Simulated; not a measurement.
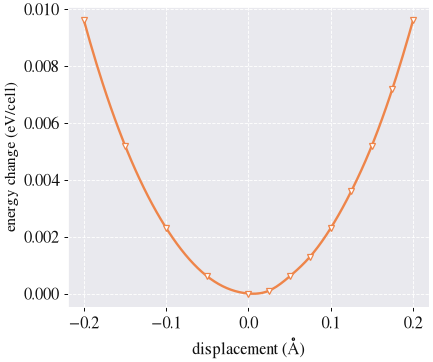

The figure shows the energy change against displacement.

Calculation: all atoms of one element of a crystal moved along a line, all else fixed, by plane-wave density functional theory with PAW datasets, free energies less that of the undisturbed cell, pressure positive in compression; scalar-relativistic. Level: LDA, no spin polarisation.

For which of these solids was it computed?
A. CsH, Fm-3m (No. 225), 32.4 Å³/atom, moved element Cs, direction [0.0, 1.0, 0.0]
B. ScF₃, Pm-3m (No. 221), 16.1 Å³/atom, moved element Sc, direction [1.0, 0.0, 0.0]
C. CsO, Immm (No. 71), 26.1 Å³/atom, moved element Cs, direction [0.0, 0.0, 1.0]

Answer. A, CsH: energy change from 0.0000 eV/cell to 0.0096 eV/cell. The others give: CsO, energy change from 0.0000 eV/cell to 0.2958 eV/cell; ScF₃, energy change from 0.0000 eV/cell to 0.5869 eV/cell.

For CsH, limits of the calculation: reference crystal is not relaxed.

For CsO, limits of the calculation: reference crystal is not relaxed.

For ScF₃, limits of the calculation: reference crystal is not relaxed.

Time and hardware: 27 of the runs behind this (LDA single point; inputs of 2 to 4 atoms) took 1.5 to 22 s of wall time each (median 4.6 s), on one thread of Arm Neoverse V1 or Arm Neoverse V2. The hosts were shared, so the times are rough. The program was a development build.
